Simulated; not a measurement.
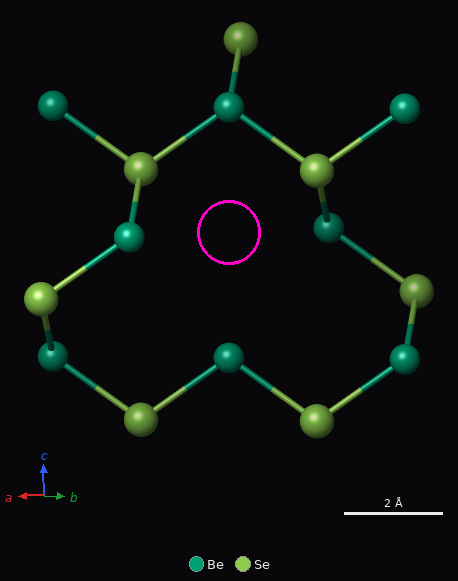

Perfect BeSe. A ball-and-stick model of the atoms within 4.6 Å of one point, in a slice 3.4 Å thick across the line of sight, seen from a free direction.

Method: DFT PBEsol, scalar-relativistic, plane waves, PAW. Set-up: plane-wave cutoff 420 eV; k-point mesh 2 × 2 × 2; occupations gaussian; smearing width 0.01 eV; mesh shifted by (0.5, 0.5, 0.5); no spin polarisation. The cell is small and the k-mesh coarse, so the numbers are rough. A uniform background neutralises the charged cell. The axes drawn are those of the host's conventional cell.

An extra lithium atom is put between the host's atoms (an interstitial) at the ringed place, in charge state +1. The supercell has 32 sites, and the atoms are relaxed at the host's cell.

**How do the neighbours respond?**

The Li atom starts with 4 Se at 2.22 Å, 6 Be at 2.56 Å around its place and ends with 4 Se at 2.29 Å, 6 Be at 2.62 Å. Of the host's atoms, a beryllium atom moves furthest from its site, by 0.09 Å.

The relaxed defect, seen from the same direction:

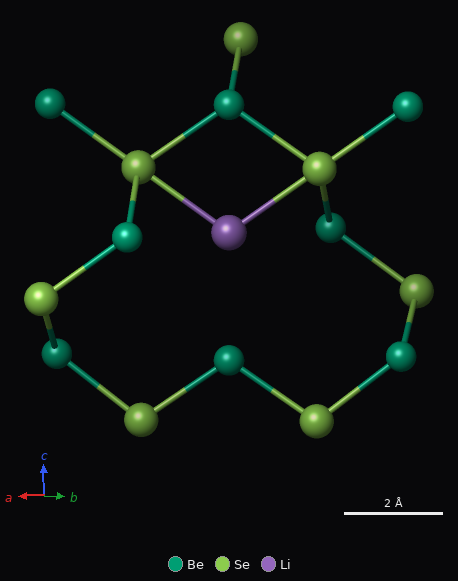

Wall times, where recorded: PBEsol single point (32 atoms), 10 s; PBEsol relaxation (33 atoms), 22 s. They ran on 4 threads of Arm Neoverse V1. Launch command: `dft run input.yaml --threads 4 --pin off --max-ram 6144MiB --backend cpu --events-out ev --progress --plain --runs-dir out`. This isn't a like-for-like benchmark. The machines were shared, and the program was a development build.
